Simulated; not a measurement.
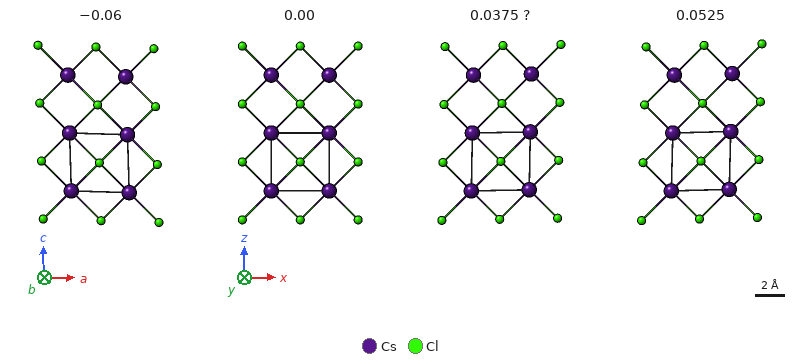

Energy scan for solid CsCl (Pm-3m), in which the cell is strained in shear in the xz plane, with the atoms kept at their fractional coordinates. x, y and z are the Cartesian axes of the input. Style: ball-and-stick. Shown: the cell of the calculation, repeated 1 × 1 × 2 with one cell outlined, along the b axis.

The calculation used an electronic-structure code, DFT r2SCAN, scalar-relativistic, plane waves, PAW. Settings: plane-wave cutoff 500 eV; k-point mesh 6 × 6 × 6; occupations gaussian; smearing width 0.05 eV; no spin polarisation. Energies (free energies at the smearing named) are counted from the cell as listed in its source, which wasn't relaxed.

```json
{"engineering shear strain": "−0.0600", "ΔE (meV/atom)": "3.94"}
{"engineering shear strain": "−0.0300", "ΔE (meV/atom)": "0.98"}
{"engineering shear strain": "0.0000", "ΔE (meV/atom)": "0.00"}
{"engineering shear strain": "0.0075", "ΔE (meV/atom)": "0.06"}
{"engineering shear strain": "0.0150", "ΔE (meV/atom)": "0.24"}
{"engineering shear strain": "0.0225", "ΔE (meV/atom)": "0.55"}
{"engineering shear strain": "0.0375", "ΔE (meV/atom)": "?"}
{"engineering shear strain": "0.0450", "ΔE (meV/atom)": "2.21"}
{"engineering shear strain": "0.0525", "ΔE (meV/atom)": "3.01"}
```

**One row is withheld. What is its energy?**

A straight line between the two neighbours gives 1.66 meV/atom. A cubic through the four nearest rows (0.0150, 0.0225, 0.0450, 0.0525) gives, with Lagrange weights, (−0.2000)(0.24) + (0.5000)(0.55) + (1.0000)(2.21) + (−0.3000)(3.01) = 1.53 meV/atom. The calculation gives 1.53 meV/atom, so the cubic is right to the digits shown and the straight line 0.13 meV/atom too high, as the curve bends upwards here.

The whole profile:

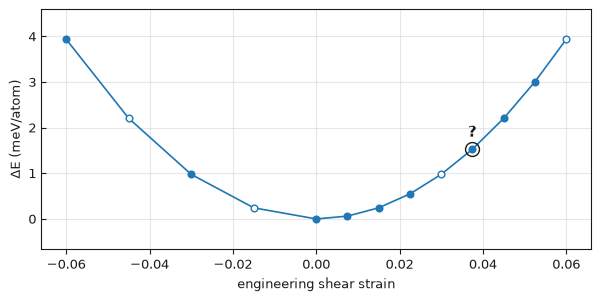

Timing: 9 of the runs behind this (r2SCAN single point; inputs of 2 atoms) took 4 to 9.9 s of wall time each (median 8 s), on one thread of Arm Neoverse V1. Launch command: `dft run input.yaml --threads 1 --pin off --max-ram 2560MiB --backend cpu --events-out ev --progress --plain --runs-dir out`. The hosts were shared, and the program was a development build.
